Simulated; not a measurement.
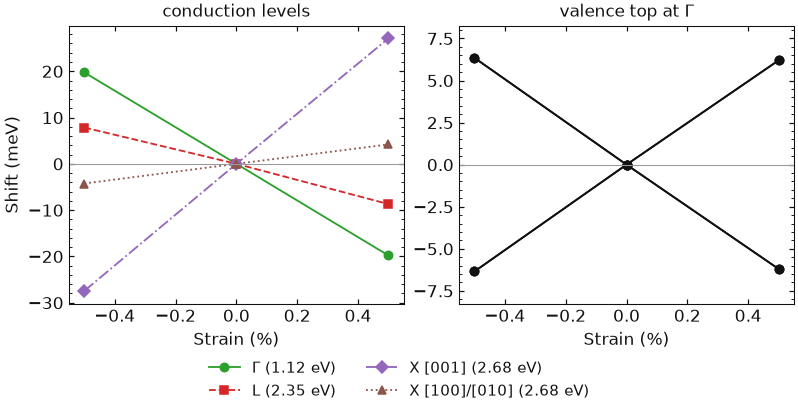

Shifts of the lowest conduction level at the points named, against the centre of the valence top at Γ (unstrained energies in the legend), and the splitting of that top about its centre. Directions are on the cubic axes.

System: zincblende ZnSe, space group F-43m (No. 216), 2 atoms in the primitive cell, in a cell relaxed beforehand; cubic a = 5.633 Å. Here the cell is stretched along z by ±0.5 %, with x and y held, and the atoms are carried along without relaxing. Level of theory: PBEsol, all-electron LAPW, spin-orbit coupling, no magnetisation, 8×8×8 k mesh, fixed occupations.

Q: How fast does each conduction level move?

A: For each 1 % of strain: −40 meV at Γ, −17 meV at L, +55 meV at X [001] and +8 meV at X [100]/[010].

Q: What shear deformation potential follows for the X levels?

A: For the X levels E[001] − E[100] = Ξu (εzz − εxx), and the splitting is +46 meV for 1 %, so Ξu = 4.6 eV.

Q: How does the valence top split?

A: The fourfold valence top splits at 25 meV for each 1 % of strain, into two pairs, which gives |b| = 1.26 eV from a splitting of 2|b| (εzz − εxx).

LDA, GGA and most meta-GGA functionals understate gaps.

Time and hardware: 3 timed runs behind this (inputs of 2 atoms) needed 1.7 to 3.5 min of wall time each, on one thread of Arm Neoverse V2. Launch command: `dft run input.yaml --threads 1 --pin off --max-ram 3072MiB --backend cpu --events-out ev --progress --plain --runs-dir out`. The hosts were shared, and the program was a development build.
